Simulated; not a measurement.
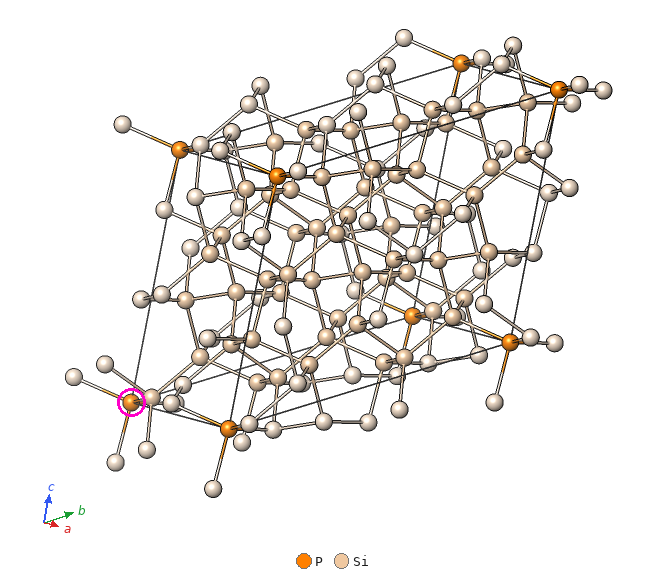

We look at a ball-and-stick model of the crystal slightly off an axis. Lines trace the edges of the cell (the run's own, in a reduced setting). The first bonded neighbours in the surrounding cells are also shown, in fainter colours.

Lattice: a = 9.38 Å, b = 11.00 Å, c = 11.00 Å, α = 62.96°, β = 64.76°, γ = 64.76°.

The composition is Si47P.

What kind of network do the bonds form?

The bonds build a three-dimensional framework.

What sits at the ringed site, and what is around it?

It is the only phosphorus atom in the cell, bonded to four Si in a distorted tetrahedral arrangement at about 2.3 to 2.4 Å.

Provenance: a structure as deposited in the Crystallography Open Database, repeated into a supercell with a point defect put in. Earlier steps of the study may have refined or changed the cell and positions. It was run through an electronic-structure code as a DFT input.

Time and hardware: the run behind this (48 atoms in its input) took 2.2 min on one thread of Intel Xeon Platinum 8559C (Emerald Rapids). The host was shared, and the program was a development build.
